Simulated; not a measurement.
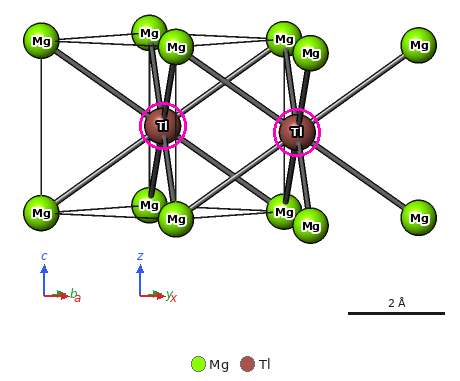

Energy scan for crystalline MgTl (Pm-3m), in which Tl2 (one in each cell of 2 atoms) is moved over the plane of the Cartesian directions [1 1 0] and z, all else fixed. The picture shows the reference cell. The ringed atoms are those of the scanned coordinate. The picture is a ball-and-stick view of the cell of the calculation, repeated 2 × 1 × 1 with one cell outlined, seen nearly along the normal of the scanned plane.

The calculation used DFT PBEsol, scalar-relativistic, plane waves, PAW. Settings: plane-wave cutoff 420 eV; k-point mesh 14 × 14 × 14; occupations gaussian; smearing width 0.15 eV; no spin polarisation. Energies (free energies at the smearing named) are counted from the cell as listed in its source, which wasn't relaxed.

```
Mg Tl
1.0
     3.63500    0.00000    0.00000
     0.00000    3.63500    0.00000
     0.00000    0.00000    3.63500
Mg Tl
1 1
Direct
  0.00000 0.00000 0.00000
  0.50000 0.50000 0.50000
```

Question: Predict the energy profile on a grid with rows −0.450, −0.225, 0.000, 0.225, 0.450 and columns −0.450, −0.225, 0.000, 0.225, 0.450 (displacement along [1 1 0] (Å); displacement along z (Å)).

Answer: Rows: displacement along [1 1 0] (Å); columns: displacement along z (Å); values in meV/cell.

```csv
,−0.450,−0.225,0.000,0.225,0.450
−0.450,476,265,194,265,476
−0.225,237,94,44,94,237
0.000,168,43,0,43,168
0.225,237,94,44,94,237
0.450,476,265,194,265,476
```

In pairs of (displacement along [1 1 0] (Å); displacement along z (Å)): the lowest computed point lies at (0.000, 0.000) (0 meV/cell), the highest at (−0.450, −0.450), (0.450, 0.450), (0.450, −0.450), (−0.450, 0.450) (476 meV/cell).  Over the ranges scanned the energy rises by about as much along both axes.

As a map, interpolated between the computed points (dots):

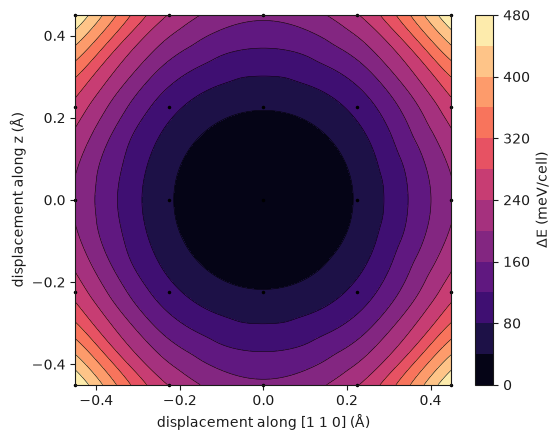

Cost: 9 of the runs behind this (PBEsol single point; inputs of 2 atoms) took 4.9 to 70 s of wall time each (median 41 s), on one thread of Arm Neoverse V1. Launch command: `dft run input.yaml --threads 1 --pin off --max-ram 2560MiB --backend cpu --events-out ev --progress --plain --runs-dir out`. The hosts were shared, and the program was a development build.
